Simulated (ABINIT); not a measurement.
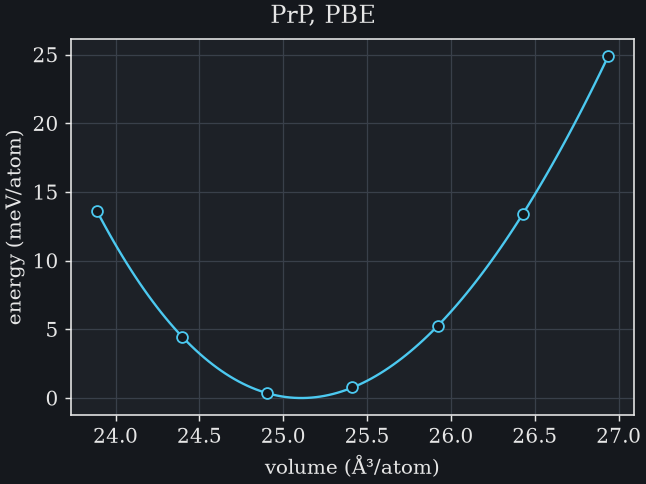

Plotted: energy against volume for PrP, space group Fm-3m (No. 225).

Structure:
```cif
data_structure
_symmetry_space_group_name_H-M 'P 1'
_symmetry_Int_Tables_number 1
_cell_length_a 4.1578
_cell_length_b 4.1578
_cell_length_c 4.1578
_cell_angle_alpha 60.000
_cell_angle_beta 60.000
_cell_angle_gamma 60.000
_cell_volume 50.82
loop_
_atom_site_label
_atom_site_type_symbol
_atom_site_fract_x
_atom_site_fract_y
_atom_site_fract_z
_atom_site_occupancy
Pr1 Pr 0.50000 0.50000 0.50000 1
P1 P 0.00000 0.00000 0.00000 1
```

Calculation (ABINIT 10.8.3): plane-wave DFT, collinear spins; energies at scaled volumes of the given cell, shape and fractions fixed, counted from the fit's minimum, third-order Birch-Murnaghan fit. Level: PBE, collinear spin.

- k mesh: 8×8×8
- occupations: Fermi–Dirac
- smearing width: 0.05 eV
- potentials: JTH PAW PBE v2.0
- wave cutoff: 544.2 eV
- program settings: ecut fine grid 1088.46 eV

Give the fitted equation-of-state parameters.

Answer. A third-order Birch–Murnaghan fit gives V0 = 25.11 Å³/atom, B0 = 67.6 GPa and B′ = 4.2.

Keep in mind: may lie on a higher state; pressures at fixed basis lie under the slope of the energies.

Cost: the PBE equation of state behind this (2 atoms in its input) took 6.6 min (wall time) on one thread of Arm Neoverse V2. Launch command: `abinit run.abi > log 2>&1`. The host was shared with other jobs.
